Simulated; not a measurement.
Ti2AlC: geometry relaxation (part 2 of 2)

Continued. System: Ti2AlC (P6₃/mmc, 8 atoms in the cell). Method: DFT PBE, scalar-relativistic, plane waves, PAW, no spin polarisation; cutoff 420 eV, 15×15×4 k-mesh, Gaussian smearing of 0.1 eV. The structure derives from a Materials Project entry.

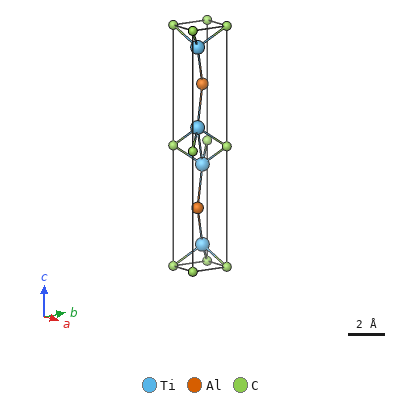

The geometry at step 2 of the log (ball-and-stick view of the cell of the calculation, seen slightly off an axis).

**Output, continued**
```
  k-point 0: bands = ["-44.9788", "-44.9788", "-44.9063", "-44.9062", "-21.5141", "-21.5118", "-21.1246", "-21.1221", "-21.0351", "-21.0351", "-21.0350", "-21.0350", "-20.9849", "-20.9849", "-20.9849", "-20.9849", "0.3268", "0.4047", "3.6466", "4.1220", "6.1967", "7.1345", "9.2409", "9.2409", "9.2443", "9.2443", "9.2782", "10.2118", "11.9418", "12.2588", "12.4597", "12.4597", "12.4794", "12.4794", "13.3579", "13.3579", "13.4046", "13.4046", "14.1940"]
  k-point 1: bands = ["-44.9788", "-44.9788", "-44.9063", "-44.9062", "-21.5138", "-21.5122", "-21.1242", "-21.1225", "-21.0350", "-21.0350", "-21.0350", "-21.0350", "-20.9849", "-20.9849", "-20.9849", "-20.9849", "0.3377", "0.3928", "3.7057", "4.0379", "6.3311", "6.9821", "9.2413", "9.2413", "9.2438", "9.2438", "9.4301", "10.0781", "12.0030", "12.2231", "12.4626", "12.4626", "12.4765", "12.4765", "13.3644", "13.3644", "13.3974", "13.3974", "14.2029"]
  k-point 2: bands = ["-44.9788", "-44.9788", "-44.9062", "-44.9062", "-21.5130", "-21.5130", "-21.1233", "-21.1233", "-21.0350", "-21.0350", "-21.0350", "-21.0350", "-20.9849", "-20.9849", "-20.9849", "-20.9849", "0.3647", "0.3647", "3.8601", "3.8601", "6.6488", "6.6488", "9.2426", "9.2426", "9.2426", "9.2426", "9.7621", "9.7621", "12.1251", "12.1251", "12.4695", "12.4695", "12.4695", "12.4695", "13.3806", "13.3806", "13.3806", "13.3806", "14.2241"]
  k-point 80: bands = ["-44.8882", "-44.8882", "-44.8882", "-44.8882", "-21.3694", "-21.3694", "-21.3689", "-21.3689", "-21.3577", "-21.3577", "-21.1960", "-21.1960", "-21.1256", "-21.1256", "-21.1251", "-21.1251", "1.9367", "1.9367", "7.7208", "7.7208", "7.7710", "7.7710", "8.8198", "8.8198", "9.3061", "9.3061", "10.0030", "10.0030", "10.3301", "10.3301", "10.8432", "10.8432", "11.9108", "11.9108", "13.3271", "13.3271", "13.9844", "13.9844", "14.3349"]
--- Relaxed structure (3 steps of the walk, 3 accepted, 0 SCFs on fresh bases) ---
  F+E_penalty+E_count = -11581.28515826 eV   max|allowed force component| = 3.358e-6 eV/Å
  atoms:
    - { symbol: Ti, position: [0.33333333333333337, 0.6666666666666667, 0.08365768680066857] }
    - { symbol: Ti, position: [0.6666666666666665, 0.33333333333333337, 0.5836576868006685] }
    - { symbol: Ti, position: [0.6666666666666665, 0.33333333333333337, 0.9163423131993315] }
    - { symbol: Ti, position: [0.33333333333333337, 0.6666666666666667, 0.4163423131993314] }
    - { symbol: Al, position: [0.33333333333333337, 0.6666666666666667, 0.7499999999999999] }
    - { symbol: Al, position: [0.6666666666666665, 0.33333333333333337, 0.25] }
    - { symbol: C, position: [2.1165667503714853e-35, -2.1972399465338453e-35, 1.5843982782872994e-20] }
    - { symbol: C, position: [-5.232431475086728e-35, -2.1972399466139665e-35, 0.5] }
```

**Trajectory as extended XYZ (Å, eV, eV/Å), 3 frames, from step=1 to step=3**
```
8
Lattice="3.0574 0.0000 0.0000 -1.5287 2.6478 0.0000 0.0000 0.0000 13.6860" Properties=species:S:1:pos:R:3:forces:R:3 step=1 energy=-11581.28406
Ti    0.0000    1.7652    1.1498    0.0000   0.0000  -0.1124
Ti    1.5287    0.8826    7.9928    0.0000   0.0000  -0.1124
Ti    1.5287    0.8826   12.5362    0.0000   0.0000   0.1124
Ti    0.0000    1.7652    5.6932    0.0000   0.0000   0.1124
Al    0.0000    1.7652   10.2645    0.0000   0.0000   0.0000
Al    1.5287    0.8826    3.4215    0.0000   0.0000   0.0000
C     0.0000    0.0000    0.0000    0.0000   0.0000   0.0000
C     0.0000    0.0000    6.8430    0.0000   0.0000   0.0000
8
Lattice="3.0574 0.0000 0.0000 -1.5287 2.6478 0.0000 0.0000 0.0000 13.6860" Properties=species:S:1:pos:R:3:forces:R:3 step=2 energy=-11581.28512
Ti    0.0000    1.7652    1.1440    0.0000   0.0000   0.0212
Ti    1.5287    0.8826    7.9870    0.0000   0.0000   0.0212
Ti    1.5287    0.8826   12.5420    0.0000   0.0000  -0.0212
Ti    0.0000    1.7652    5.6990    0.0000   0.0000  -0.0212
Al    0.0000    1.7652   10.2645    0.0000   0.0000   0.0000
Al    1.5287    0.8826    3.4215    0.0000   0.0000   0.0000
C     0.0000    0.0000    0.0000    0.0000   0.0000   0.0000
C     0.0000    0.0000    6.8430    0.0000   0.0000   0.0000
8
Lattice="3.0574 0.0000 0.0000 -1.5287 2.6478 0.0000 0.0000 0.0000 13.6860" Properties=species:S:1:pos:R:3:forces:R:3 step=3 energy=-11581.28516
Ti    0.0000    1.7652    1.1449    0.0000   0.0000   0.0000
Ti    1.5287    0.8826    7.9879    0.0000   0.0000   0.0000
Ti    1.5287    0.8826   12.5410    0.0000   0.0000   0.0000
Ti    0.0000    1.7652    5.6981    0.0000   0.0000   0.0000
Al    0.0000    1.7652   10.2645    0.0000   0.0000   0.0000
Al    1.5287    0.8826    3.4215    0.0000   0.0000   0.0000
C     0.0000    0.0000    0.0000    0.0000   0.0000   0.0000
C     0.0000    0.0000    6.8430    0.0000   0.0000   0.0000
```

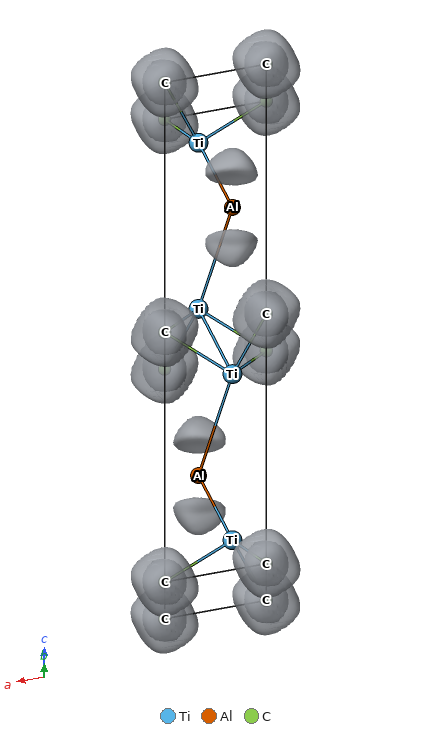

Isosurface of the ELF at 0.75 (grey), seen at an oblique angle. Only the valence region is drawn (cores and ρ < 0.01 e/Å³ removed). Sticks mark near contacts. The outline is the cell set on symmetry axes. Profiles from the grid: Ti–C (2.10 Å): the ELF is about 0.25 at the midpoint; no shared pair; the contact is polar. Ti–Al (2.88 Å): the ELF is about 0.45 at the midpoint (no shared electron pair). The plotted fields are those of the smooth pseudo-waves, so they aren't physical inside the PAW spheres.

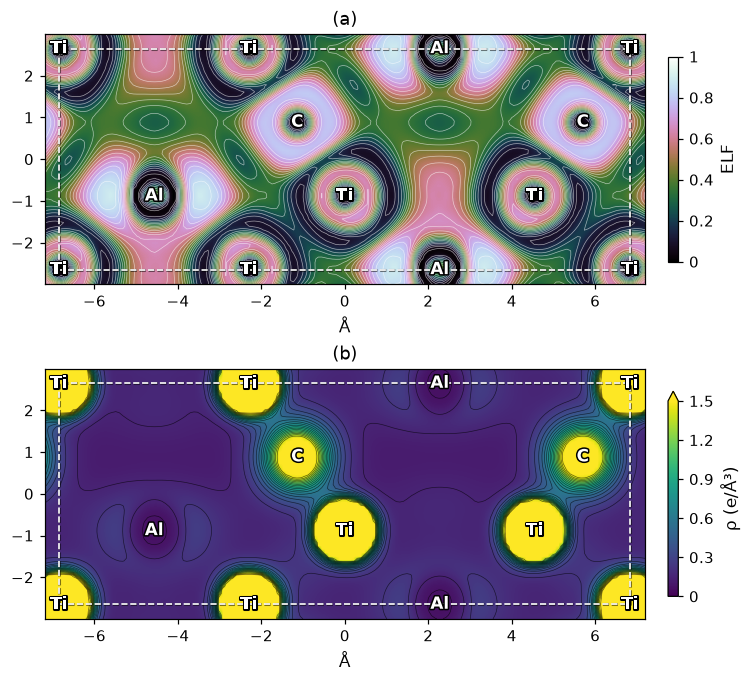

(a) ELF; (b) valence electron density on the (110) plane of the conventional cell. The plane passes through Ti, Al and C nuclei. Ti–C (2.10 Å): the density is about 0.57 e/Å³ at the midpoint; the ELF is about 0.25 at the midpoint (no shared pair; the contact is polar). Ti–Al (2.88 Å): ρ is about 0.2 e/Å³ halfway; the ELF is about 0.45 at the midpoint; no localised pair between them. Ti–Ti (2.89 Å): ρ at the midpoint is about 0.23 e/Å³; the ELF is about 0.20 at the midpoint (no shared electron pair). Away from the nuclei the density in this plane falls to 0.11 e/Å³ at its lowest. The strong features right at Ti lie inside the PAW spheres (semicore, d or f shells) and say nothing about bonding.

This output came from the following input.

**Input file**
```yaml
crystal:
  lattice:
    - [3.0574483753, 0.0, 0.0]
    - [-1.5287241876, 2.6478279638, 0.0]
    - [0.0, 0.0, 13.68598019]
  atoms:
    - { symbol: Ti, position: [0.33333333, 0.66666667, 0.08401311] }
    - { symbol: Ti, position: [0.66666667, 0.33333333, 0.58401311] }
    - { symbol: Ti, position: [0.66666667, 0.33333333, 0.91598689] }
    - { symbol: Ti, position: [0.33333333, 0.66666667, 0.41598689] }
    - { symbol: Al, position: [0.33333333, 0.66666667, 0.75] }
    - { symbol: Al, position: [0.66666667, 0.33333333, 0.25] }
    - { symbol: C, position: [0.0, 0.0, 0.0] }
    - { symbol: C, position: [0.0, 0.0, 0.5] }
basis:
  ecutwfc: 420
kpoints:
  mp_grid: { grid: [15, 15, 4] }
hamiltonian:
  xc: pbe
scf:
  occupations: { method: gaussian, width: 0.1 }
output:
  forces: true
  stress: true
  eigenvalues: true
  write_density: true
  write_potential: true
  elf: true
  volumetric_format: npy
relax:
  adjacent_minimum: "off"
  f_tol: 0.01
  max_steps: 40
```

Command:
```bash
dft run input.yaml --threads 2 --pin off --max-ram 5120MiB --backend cpu --events-out ev --progress --plain --runs-dir out
```

**Key numbers**

| quantity | value |
| --- | --- |
| outcome | converged |
| space group (tolerance 0.01 Å) | P6₃/mmc (194) |
| electrons treated | 62 |
| free energy | −11581.2852 eV |
| Fermi energy | 11.547 eV |
| gap on the k-point mesh | none (metallic) |
| pressure | 1.35 GPa |
| final volume | 110.80 Å³ |
| largest force (length of the vector) at the end | under 0.001 eV/Å |
| final cell | a = 3.057 Å, b = 3.057 Å, c = 13.686 Å, α = 90.00°, β = 90.00°, γ = 120.00° |
| hardware | 2 threads of an x86-64 CPU, shared host |
| wall time | 16 s (CPU time 31 s) |
| peak memory | 0.73 GiB |

**Notes**

The program warns: the SCF threshold is looser than advised for the printed stress.
